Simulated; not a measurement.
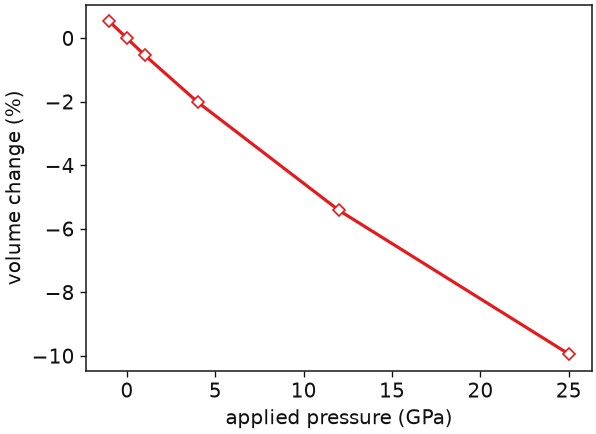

Plotted: volume change against applied pressure for AlGa₃N₄, space group P-43m (No. 215).

Starting cell:
```xyz
8
Lattice="4.4676 0.0000 0.0000 0.0000 4.4676 0.0000 0.0000 0.0000 4.4676" Properties=species:S:1:pos:R:3 pbc="T T T"
Al    0.0000    0.0000    0.0000
Ga    2.2338    2.2338    0.0000
Ga    2.2338    0.0000    2.2338
Ga    0.0000    2.2338    2.2338
N     3.3730    3.3730    1.0946
N     3.3730    1.0946    3.3730
N     1.0946    3.3730    3.3730
N     1.0946    1.0946    1.0946
```

Computed with an electronic-structure code: volume, enthalpy and cell of a crystal along a series of hydrostatic pressures at zero temperature, keeping its symmetry; changes are against the given cell; the k mesh follows the cell and the gap; plane waves with PAW datasets, Γ-centred k mesh; energies extrapolated to zero smearing. Level: PBEsol, no spin polarisation.

- wave cutoff: 420 eV
- occupations: Gaussian
- k mesh at zero pressure: 6×6×6
- smearing width at zero pressure: 0.02 eV

From this curve and the settings, what does the calculation give for the band gap, change of a and enthalpy change at the same points?

The band gap stays open and runs from 2.253 eV at applied pressure −1 GPa to 3.025 eV at 25 GPa. The change of a falls from 0.18 % at applied pressure −1 GPa to −3.43 % at 25 GPa. The enthalpy change rises from −0.07 eV/atom at applied pressure −1 GPa to 1.65 eV/atom at 25 GPa.

```csv
applied pressure (GPa),band gap (eV),change of a (%),enthalpy change (eV/atom)
-1,2.253,0.18,-0.07
0,2.290,0.00,0.00
1,2.327,-0.18,0.07
4,2.431,-0.67,0.28
12,2.679,-1.84,0.81
25,3.025,-3.43,1.65
```

Run times: 6 timed runs behind this (inputs of 8 atoms) took 6.5 to 13 s of wall time each (median 12 s), on 2 threads of Arm Neoverse V2. Of these: PBEsol cell relaxation, 13 s. Launch command: `dft run input.yaml --threads 2 --pin off --max-ram 5120MiB --backend cpu --events-out ev --progress --plain --runs-dir out`. The hosts were shared with other jobs. The program was a development build.
